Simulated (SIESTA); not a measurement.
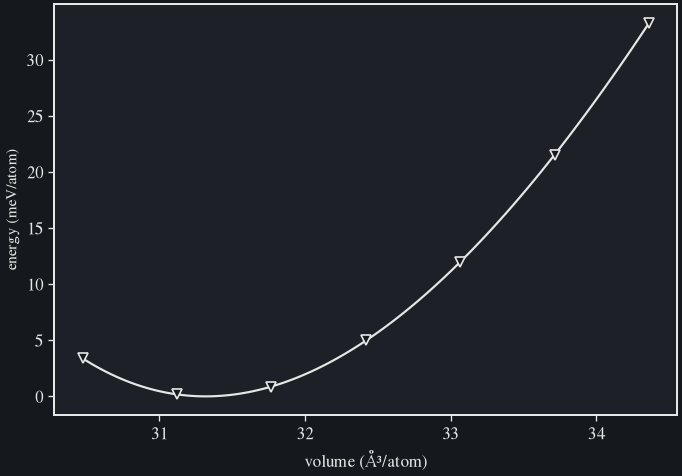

The figure shows the energy against volume for Pb, space group C2/m (No. 12).

The given structure:
```yaml
crystal:
  lattice:
    - [3.03861, -1.75032, 0.00000]
    - [3.03861, 1.75032, 0.00000]
    - [-2.11546, 0.00000, 6.09522]
  atoms:
    - { symbol: Pb, position: [0.90851, 0.90851, 0.72629] }
    - { symbol: Pb, position: [0.09149, 0.09149, 0.27371] }
```

Calculation (SIESTA 5.4.2): DFT in numerical atomic orbitals with pseudopotentials, no spin polarisation; energies at scaled volumes of the given cell, shape and fractions fixed, counted from the fit's minimum, third-order Birch-Murnaghan fit. Level: PBEsol.

k mesh 9×9×5; occupations Fermi–Dirac; smearing width 0.05 eV; potentials PseudoDojo 0.4 standard, converted to PSML, two zetas on semicore shells; program settings basis DZP, mesh cutoff 500 Ry.

From this curve and the settings, what does the calculation give for the pressure at the same points?

The pressure falls from 1.33 GPa at volume 30.47 Å³/atom to −3.18 GPa at 34.36 Å³/atom, and changes sign near 31.34 Å³/atom.

```tsv
volume (Å³/atom)	pressure (GPa)
30.47	1.33
31.12	0.29
31.77	-0.57
32.42	-1.36
33.07	-2.05
33.71	-2.63
34.36	-3.18
```

Keep in mind: mulliken charges mean little with such far-reaching orbitals; spin-orbit coupling left out, heavy elements; the atomic fractions, and in a volume scan the shape, are frozen while scaling, which makes layered, chain and framework solids too stiff.

Timing: the PBEsol equation of state behind this (2 atoms in its input) took 4.9 min of wall time on one thread of AMD EPYC 7R43 (Zen 3). The host was shared with other jobs.
